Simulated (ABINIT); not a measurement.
# Ag (Im-3m) in ABINIT: further runs, part 2 of 2

ABINIT 10.8.3 (patched build). The steps go on from the part before.

**3. Equation of state, PBEsol**

Contents of run.abi:

```
ndtset 7
getwfk -1
scalecart1 3*0.9795861087
scalecart2 3*0.9864848297
scalecart3 3*0.9932883884
scalecart4 3*1.0000000000
scalecart5 3*1.0066227096
scalecart6 3*1.0131594038
scalecart7 3*1.0196128224

pp_dirpath "./"
pseudos "Ag.GGA_PBE-JTH.xml"

acell 5.4191238562 5.4191238562 5.4191238562
rprim
    -0.5773502692     0.5773502692     0.5773502692
     0.5773502692    -0.5773502692     0.5773502692
     0.5773502692     0.5773502692    -0.5773502692
ntypat 1
znucl 47
natom 1
typat 1
xred
     0.0000000000     0.0000000000     0.0000000000

ecut 20.0
pawecutdg 40.0
pawxcdev 0

kptopt 1
ngkpt 11 11 11
nshiftk 1
shiftk 0.0 0.0 0.0

ixc -116133

nband 10
occopt 3
tsmear 0.00183747

nstep 100
tolvrs 1.0e-9

iomode 3
prtwf 1
prtden 0
prteig 0
prtebands 0
enunit 1
```

Potentials or basis: JTH PAW PBE v2.0.

Launch:

```
abinit run.abi > log 2>&1
```

Results (log left out):

```
Equilibrium volume : 16.82 Å³/atom (rough: see the caveat)
Bulk modulus       : 116 GPa (rough)
```

Energy against volume, from the lowest point:
```csv
volume (Å³/atom),energy (meV/atom)
17.065,0.00
17.428,6.11
17.791,16.66
18.154,31.05
18.517,48.75
18.880,69.31
19.243,92.31
```

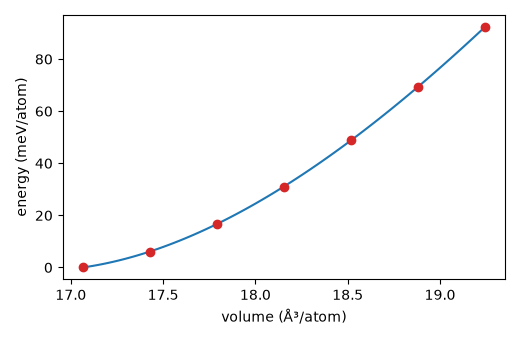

E(V) and its fit.

Caveat: pressures at fixed basis lie under the slope of the energies; the minimum lies outside the volumes run; the PAW data sets were made with another functional, which shifts forces and pressure a little.

**4. Equation of state, BLYP**

run.abi: that of step 3 with these lines changed.

```diff
@@ -34,3 +34,3 @@
 
-ixc -116133
+ixc -106131
```

Potentials or basis: JTH PAW PBE v2.0.

Launch:

```
abinit run.abi > log 2>&1
```

run.abo:

```text
.Version 10.8.3 of ABINIT
 DATASET    1 : space group Im -3 m (#229); Bravais cI (body-center cubic)
================================================================================
 Values of the parameters that define the memory need for DATASET  1.
     intxc =       0    ionmov =       0      iscf =      17    lmnmax =      18
     lnmax =       6     mgfft =      24  mpssoang =       3    mqgrid =    3001
     natom =       1  nloc_mem =       2    nspden =       1   nspinor =       1
    nsppol =       1      nsym =      48    n1xccc =       1    ntypat =       1
    occopt =       3   xclevel =       2
       mpw =         499          nfft =       13824          nkpt =          56
 PAW method is used; the additional fine FFT grid is defined by:
   mgfftf=        32    nfftf =     32768
================================================================================
================================================================================
[... 71 lines left out ...]
 DATASET    7 : space group Im -3 m (#229); Bravais cI (body-center cubic)
================================================================================
 Values of the parameters that define the memory need for DATASET  7.
     intxc =       0    ionmov =       0      iscf =      17    lmnmax =      18
     lnmax =       6     mgfft =      24  mpssoang =       3    mqgrid =    3001
     natom =       1  nloc_mem =       2    nspden =       1   nspinor =       1
    nsppol =       1      nsym =      48    n1xccc =       1    ntypat =       1
    occopt =       3   xclevel =       2
       mpw =         571          nfft =       13824          nkpt =          56
 PAW method is used; the additional fine FFT grid is defined by:
[... 1277 lines left out ...]

 -outvars: echo values of variables after computation  --------
            acell      5.4191238562E+00  5.4191238562E+00  5.4191238562E+00 Bohr
           etotal1    -3.8126690697E+01
           etotal2    -3.8127655118E+01
           etotal3    -3.8128405624E+01
           etotal4    -3.8128966195E+01
           etotal5    -3.8129360620E+01
           etotal6    -3.8129608301E+01
           etotal7    -3.8129725832E+01
            fcart1    -0.0000000000E+00 -0.0000000000E+00 -0.0000000000E+00
            fcart2    -0.0000000000E+00 -0.0000000000E+00 -0.0000000000E+00
            fcart3    -0.0000000000E+00 -0.0000000000E+00 -0.0000000000E+00
            fcart4    -0.0000000000E+00 -0.0000000000E+00 -0.0000000000E+00
            fcart5    -0.0000000000E+00 -0.0000000000E+00 -0.0000000000E+00
            fcart6    -0.0000000000E+00 -0.0000000000E+00 -0.0000000000E+00
            fcart7    -0.0000000000E+00 -0.0000000000E+00 -0.0000000000E+00
            rprim1    -5.6556430356E-01  5.6556430356E-01  5.6556430356E-01
                       5.6556430356E-01 -5.6556430356E-01  5.6556430356E-01
                       5.6556430356E-01  5.6556430356E-01 -5.6556430356E-01
[... 17 lines left out ...]
                       5.8867373749E-01  5.8867373749E-01 -5.8867373749E-01
           strten1    -4.4002061763E-04 -4.4002061763E-04 -4.4002061763E-04
                       0.0000000000E+00  0.0000000000E+00  0.0000000000E+00
           strten2    -3.4681368163E-04 -3.4681368163E-04 -3.4681368163E-04
                       0.0000000000E+00  0.0000000000E+00  0.0000000000E+00
           strten3    -2.6472266581E-04 -2.6472266581E-04 -2.6472266581E-04
                       0.0000000000E+00  0.0000000000E+00  0.0000000000E+00
           strten4    -1.9230177400E-04 -1.9230177400E-04 -1.9230177400E-04
                       0.0000000000E+00  0.0000000000E+00  0.0000000000E+00
           strten5    -1.2846597096E-04 -1.2846597096E-04 -1.2846597096E-04
                       0.0000000000E+00  0.0000000000E+00  0.0000000000E+00
           strten6    -7.2301820255E-05 -7.2301820255E-05 -7.2301820255E-05
                       0.0000000000E+00  0.0000000000E+00  0.0000000000E+00
           strten7    -2.2784297240E-05 -2.2784297240E-05 -2.2784297240E-05
                       0.0000000000E+00  0.0000000000E+00  0.0000000000E+00
 Calculation completed.
```

Results:

```yaml
Equilibrium_volume: "19.43 Å³/atom (rough: see the caveat)"
Bulk_modulus: 69 GPa (rough)
```

Energy against volume, from the lowest point:
| volume (Å³/atom) | energy (meV/atom) |
| --- | --- |
| 17.065 | 82.59 |
| 17.428 | 56.35 |
| 17.791 | 35.92 |
| 18.154 | 20.67 |
| 18.517 | 9.94 |
| 18.880 | 3.20 |
| 19.243 | 0.00 |

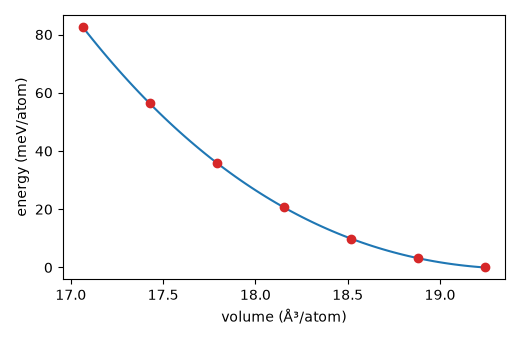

The points and the Birch-Murnaghan fit.

Caveat: pressures at fixed basis lie under the slope of the energies; the minimum lies outside the volumes run; the PAW data sets were made with another functional, which shifts forces and pressure a little.

**5. Equation of state, AM05**

run.abi: that of step 4 with these lines changed.

```diff
@@ -34,3 +34,3 @@
 
-ixc -106131
+ixc -120135
```

Launch:

```
abinit run.abi > log 2>&1
```

The run converged. Its results:

| Quantity | Value |
| --- | --- |
| Equilibrium volume | 16.84 Å³/atom (rough: see the caveat) |
| Bulk modulus | 111 GPa (rough) |

Energy against volume, from the lowest point:
```csv
volume (Å³/atom),energy (meV/atom)
17.065,0.00
17.428,5.57
17.791,15.44
18.154,29.04
18.517,45.82
18.880,65.35
19.243,87.23
```

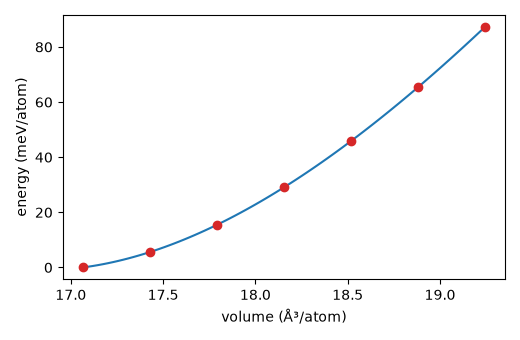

The points and the Birch-Murnaghan fit.

Caveat: pressures at fixed basis lie under the slope of the energies; the minimum lies outside the volumes run; the PAW data sets were made with another functional, which shifts forces and pressure a little.
